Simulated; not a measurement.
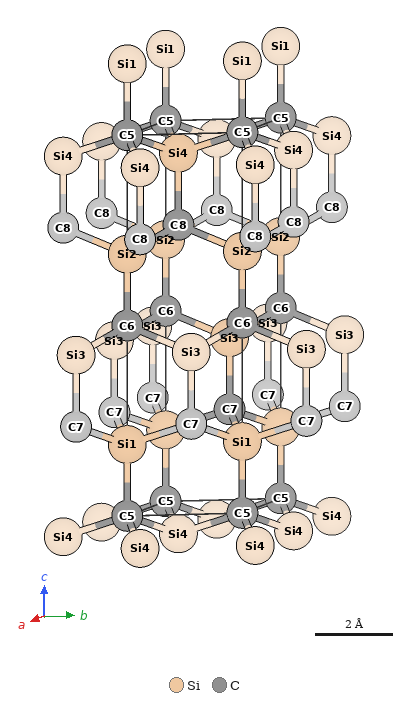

The structure as given in the input (ball-and-stick view of the cell of the calculation, seen slightly off an axis; neighbours outside the cell are drawn fainter; atoms are numbered from 1 in the order of the input). Near neighbours in the crystal (not all of them lie inside the picture): Si has 4 C at 1.88 to 1.89 Å; C has 4 Si at 1.88 to 1.89 Å.

# SiC: one change and its effect

System: SiC (P6₃mc, 8 atoms in the cell).
Method of run A: Kohn-Sham DFT of a periodic cell, RPBE, built-in PAW, no spin polarisation.

The structure derives from a Materials Project entry. Text and figures count atoms from 1; the logs count them from 0 in places.

Input file, run A:
```yaml
crystal:
  lattice:
    - [3.0756941497, 0.0, 0.0]
    - [-1.5378470748, 2.6636292679, 0.0]
    - [0.0, 0.0, 10.07064648]
  atoms:
    - { symbol: Si, position: [0.0, 0.0, 0.18789438] }
    - { symbol: Si, position: [0.0, 0.0, 0.68789438] }
    - { symbol: Si, position: [0.3333333333, 0.6666666667, 0.43784198] }
    - { symbol: Si, position: [0.6666666667, 0.3333333333, 0.93784198] }
    - { symbol: C, position: [0.0, 0.0, 0.00046005] }
    - { symbol: C, position: [0.0, 0.0, 0.50046005] }
    - { symbol: C, position: [0.3333333333, 0.6666666667, 0.24980259] }
    - { symbol: C, position: [0.6666666667, 0.3333333333, 0.74980259] }
hamiltonian:
  xc: rpbe
  pseudopotentials: { kind: paw }
kpoints:
  mp_grid: { grid: [10, 10, 3] }
scf:
  occupations: { method: fermi_dirac, width: 0.05 }
output:
  forces: true
  stress: true
relax:
  f_tol: 0.01
  max_steps: 40
  cell: { stress_tol: 0.05 }
```

Launched with:
```bash
dft run input.yaml --threads 4 --pin off --max-ram 11264MiB --backend cpu --events-out ev --progress --plain --runs-dir out
```

Hardware: 4 threads of Intel Xeon @ 2.70GHz, 189 GiB of memory available, shared host.

Output, shortened to warnings, some set-up lines, iterations and results (run A):
```
Basis set: ecut = 420 eV, 1605 PW (Γ), exchange–correlation on 48×48×144 points (8 copies of the dense FFT grid, shifted against one another)
Symmetry: 12 space group operations
k-points: 28 of 300 (time reversal used)
Initial density: superposition of atomic densities (neutral atoms: chi_scale 0, normalization atom), corrected by the library's trained network
[...]
SCF iter   1: F=—  HF=-3565.875721 eV  |F-HF|=—  |Δ(HF+E_count)|=         —  Δρ=3.64e-3  dr2=7.54e-3  ethr=1.77e-3  ⟨swp⟩=6.4  Hψ=3810  notcnv=0  defer=6
SCF iter   2: F=—  HF=-3565.874557 eV  |F-HF|=—  |Δ(HF+E_count)|=   1.16e-3  Δρ=1.34e-3  dr2=7.94e-4  ethr=2.36e-5  ⟨swp⟩=2.4  Hψ=1306  notcnv=0  defer=22
SCF iter   3: F=—  HF=-3565.874530 eV  |F-HF|=—  |Δ(HF+E_count)|=   2.77e-5  Δρ=3.19e-4  dr2=3.68e-5  ethr=2.48e-6  ⟨swp⟩=2.5  Hψ=1091  notcnv=0  defer=22
SCF iter   4: F=—  HF=-3565.874417 eV  |F-HF|=—  |Δ(HF+E_count)|=   1.13e-4  Δρ=5.99e-5  dr2=2.46e-6  ethr=1.15e-7  ⟨swp⟩=2.0  Hψ=1009  notcnv=0  defer=22
SCF iter   5: F=—  HF=-3565.874419 eV  |F-HF|=—  |Δ(HF+E_count)|=   2.13e-6  Δρ=2.27e-5  dr2=7.29e-7  ethr=7.68e-9  ⟨swp⟩=2.1  Hψ=942  notcnv=0  defer=22
[... 56 lines ...]
SCF iter   6: F=-3565.934558 eV  HF=-3565.934558 eV  |F-HF|=4.55e-13  |Δ(HF+E_count)|=  1.36e-12  Δρ=2.82e-8  dr2=3.69e-13  ethr=1.00e-12  ⟨swp⟩=1.0  Hψ=672  notcnv=0
SCF iter   7: F=-3565.934558 eV  HF=-3565.934558 eV  |F-HF|=0.00e0  |Δ(HF+E_count)|=    0.00e0  Δρ=1.17e-8  dr2=4.37e-14  ethr=1.00e-12  ⟨swp⟩=1.0  Hψ=672  notcnv=0
SCF iter   8: F=-3565.934558 eV  HF=-3565.934558 eV  |F-HF|=4.55e-13  |Δ(HF+E_count)|=  9.09e-13  Δρ=5.97e-9  dr2=1.28e-14  ethr=1.00e-12  ⟨swp⟩=2.0  Hψ=1543  notcnv=0
SCF 8 converged in 8 iterations: F = -3565.934558 eV  dr2 = 1.28e-14
relax step   8: F+E_penalty+E_count = -3565.93455813 eV  Δ(F+E_penalty+E_count) = -4.580e-5 eV  max|allowed force component| = 2.714e-5 eV/Å  Δτ_max = 0.0000 Å  P = +0.002 …
basis re-selected at this cell: Δ(F+E_penalty+E_count) = -4.580e-5 eV, ΔP = +0.000 GPa vs the last step (what re-selecting the basis moved, of the pressure what is left beyond the Pulay correction that the steps carried, after the strain that the cell walked since its last selection, with what the …
SCF converged after 8 iterations
Free energy (F): -3565.934558 eV
Harris-Foulkes:  -3565.934558 eV  (|F-HF|=4.55e-13)
Internal energy: -3565.934558 eV  (E = F + TS)
E sigma→0 (E₀):  -3565.934558 eV
Fermi energy:    10.408103 eV
--- Per-component energies (eV) ---
  E_band       = 108.353704
  E_kinetic    = 536.215566
  E_local      = -421.741026  (includes V_loc(G=0)·N_el)
  E_nonlocal   = 201.268345
  E_hartree    = 130.293442
  E_xc         = -420.674451
  E_vxc        = -434.625417  (∫ρ·V_xc dr)
  E_paw        = -2463.997738  (= ΣΔE_a)
  E_vpaw       = -33.350695  (= ΣTr[D̂ρ^β])
  E_aug_tail   = 0.000047  (compensation charges beyond the density's cutoff)
  E_ewald      = -1127.143553
  E_core_change = -0.155190  (= ΣΔE_core)
  E_smearing   = -0.000000  (= −TS)
  E_closure    = -0.000000  (closes the sum)
  Σ components = -3565.934558   (vs F -3565.934558, Δ=0.00e0)
--- Forces (eV/Å), atoms counted from 1 ---
  atom   1  Si     0.00000000     0.00000000     0.00001892
  atom   2  Si    -0.00000000    -0.00000000     0.00001892
  atom   3  Si    -0.00000000    -0.00000000    -0.00000592
  atom   4  Si    -0.00000000     0.00000000    -0.00000592
  atom   5  C     -0.00000000    -0.00000000    -0.00002685
  atom   6  C      0.00000000     0.00000000    -0.00002685
  atom   7  C      0.00000000    -0.00000000     0.00001500
  atom   8  C     -0.00000000     0.00000000     0.00001500
  max |Σ_I F_I| component: 2.31e-6 eV/Å
--- Stress (GPa, compression-positive) ---
        0.001800       0.000000      -0.000000
        0.000000       0.001800       0.000000
       -0.000000       0.000000       0.001837
  P = ⅓ Tr σ = 0.0018 GPa (0.018 kbar)
--- Relaxed structure (6 steps of the walk, 6 accepted, 2 SCFs on fresh bases) ---
  F+E_penalty+E_count = -3565.93455813 eV   max|allowed force component| = 2.714e-5 eV/Å   (the final SCF, on the basis selected at the relaxed cell)
  cell:  # Å, volume = 85.2516 Å³
    - [3.1096849928738615, -2.91865076248176e-11, 3.3386338662373503e-18]
[...]
```

The input of run B differs as follows (lines with − go, lines with + come):
```diff
+  dispersion: d3bj
```

What does this change do to the results?

The total energies belong to different models, so their difference says nothing on which is more stable or more accurate. The volume per atom goes from 10.66 to 9.62 Å³. The number of SCF iterations is the same.

Output, shortened to warnings, some set-up lines, iterations and results (run B):
```
Basis set: ecut = 420 eV, 1605 PW (Γ), exchange–correlation on 48×48×144 points (8 copies of the dense FFT grid, shifted against one another)
Symmetry: 12 space group operations
k-points: 28 of 300 (time reversal used)
Initial density: superposition of atomic densities (neutral atoms: chi_scale 0, normalization atom), corrected by the library's trained network
[...]
SCF iter   1: F=—  HF=-3574.984425 eV  |F-HF|=—  |Δ(HF+E_count)|=         —  Δρ=3.64e-3  dr2=7.54e-3  ethr=1.77e-3  ⟨swp⟩=6.4  Hψ=3810  notcnv=0  defer=6
SCF iter   2: F=—  HF=-3574.983261 eV  |F-HF|=—  |Δ(HF+E_count)|=   1.16e-3  Δρ=1.34e-3  dr2=7.94e-4  ethr=2.36e-5  ⟨swp⟩=2.4  Hψ=1306  notcnv=0  defer=22
SCF iter   3: F=—  HF=-3574.983233 eV  |F-HF|=—  |Δ(HF+E_count)|=   2.77e-5  Δρ=3.19e-4  dr2=3.68e-5  ethr=2.48e-6  ⟨swp⟩=2.5  Hψ=1091  notcnv=0  defer=22
SCF iter   4: F=—  HF=-3574.983120 eV  |F-HF|=—  |Δ(HF+E_count)|=   1.13e-4  Δρ=5.99e-5  dr2=2.46e-6  ethr=1.15e-7  ⟨swp⟩=2.0  Hψ=1009  notcnv=0  defer=22
SCF iter   5: F=—  HF=-3574.983122 eV  |F-HF|=—  |Δ(HF+E_count)|=   2.13e-6  Δρ=2.27e-5  dr2=7.29e-7  ethr=7.68e-9  ⟨swp⟩=2.1  Hψ=942  notcnv=0  defer=22
[... 56 lines ...]
SCF iter   6: F=-3575.258045 eV  HF=-3575.258045 eV  |F-HF|=4.55e-13  |Δ(HF+E_count)|=  4.55e-13  Δρ=8.17e-8  dr2=2.41e-12  ethr=1.00e-12  ⟨swp⟩=1.0  Hψ=672  notcnv=0
SCF iter   7: F=-3575.258045 eV  HF=-3575.258045 eV  |F-HF|=4.55e-13  |Δ(HF+E_count)|=    0.00e0  Δρ=5.75e-8  dr2=1.13e-12  ethr=1.00e-12  ⟨swp⟩=1.0  Hψ=672  notcnv=0
SCF iter   8: F=-3575.258045 eV  HF=-3575.258045 eV  |F-HF|=9.09e-13  |Δ(HF+E_count)|=    0.00e0  Δρ=2.56e-8  dr2=2.14e-13  ethr=1.00e-12  ⟨swp⟩=2.0  Hψ=1702  notcnv=0
SCF 8 converged in 8 iterations: F = -3575.258045 eV  dr2 = 2.14e-13
relax step   8: F+E_penalty+E_count = -3575.25804464 eV  Δ(F+E_penalty+E_count) = +6.632e-5 eV  max|allowed force component| = 3.109e-5 eV/Å  Δτ_max = 0.0000 Å  P = -0.002 …
basis re-selected at this cell: Δ(F+E_penalty+E_count) = +6.632e-5 eV, ΔP = -0.001 GPa vs the last step (what re-selecting the basis moved, of the pressure what is left beyond the Pulay correction that the steps carried, after the strain that the cell walked since its last selection, with what the …
SCF converged after 8 iterations
Free energy (F): -3575.258045 eV
Harris-Foulkes:  -3575.258045 eV  (|F-HF|=9.09e-13)
Internal energy: -3575.258045 eV  (E = F + TS)
E sigma→0 (E₀):  -3575.258045 eV
Fermi energy:    11.726944 eV
--- Per-component energies (eV) ---
  E_band       = 141.483430
  E_kinetic    = 558.815146
  E_local      = -396.978490  (includes V_loc(G=0)·N_el)
  E_nonlocal   = 206.662916
  E_hartree    = 126.315489
  E_xc         = -428.052089
  E_vxc        = -444.309626  (∫ρ·V_xc dr)
  E_paw        = -2465.843251  (= ΣΔE_a)
  E_vpaw       = -35.337556  (= ΣTr[D̂ρ^β])
  E_aug_tail   = 0.000061  (compensation charges beyond the density's cutoff)
  E_ewald      = -1166.091235
  E_disp       = -9.931402  (pairwise vdW)
  E_core_change = -0.155190  (= ΣΔE_core)
  E_smearing   = -0.000000  (= −TS)
  E_closure    = 0.000000  (closes the sum)
  Σ components = -3575.258045   (vs F -3575.258045, Δ=0.00e0)
--- Forces (eV/Å), atoms counted from 1 ---
  atom   1  Si    -0.00000000     0.00000000     0.00003076
  atom   2  Si     0.00000000    -0.00000000     0.00003076
  atom   3  Si     0.00000000    -0.00000000     0.00000788
  atom   4  Si    -0.00000000     0.00000000     0.00000788
  atom   5  C      0.00000000    -0.00000000    -0.00000891
  atom   6  C     -0.00000000     0.00000000    -0.00000891
  atom   7  C     -0.00000000    -0.00000000    -0.00003106
  atom   8  C      0.00000000     0.00000000    -0.00003106
  max |Σ_I F_I| component: 2.67e-6 eV/Å
--- Stress (GPa, compression-positive) ---
       -0.001929       0.000000      -0.000000
        0.000000      -0.001929      -0.000000
       -0.000000      -0.000000      -0.001662
  P = ⅓ Tr σ = -0.0018 GPa (-0.018 kbar)
--- Relaxed structure (6 steps of the walk, 6 accepted, 2 SCFs on fresh bases) ---
  F+E_penalty+E_count = -3575.25804464 eV   max|allowed force component| = 3.109e-5 eV/Å   (the final SCF, on the basis selected at the relaxed cell)
  cell:  # Å, volume = 76.9906 Å³
[...]
```

The two runs side by side:

| quantity | run A | run B |
| --- | --- | --- |
| outcome | converged | converged |
| free energy per atom (eV) | −445.7418 | −446.9073 |
| pressure (GPa) | 0.00 | 0.00 |
| volume per atom (Å³) | 10.66 | 9.62 |
| largest force (eV/Å) | 0.000 | 0.000 |
| SCF iterations | 50 | 50 |
| irreducible k-points | 28 | 28 |
| wall time (shared host) | 9.8 s | 13 s |

For both runs: Points of doubt noted for this run: forces on files of another functional.
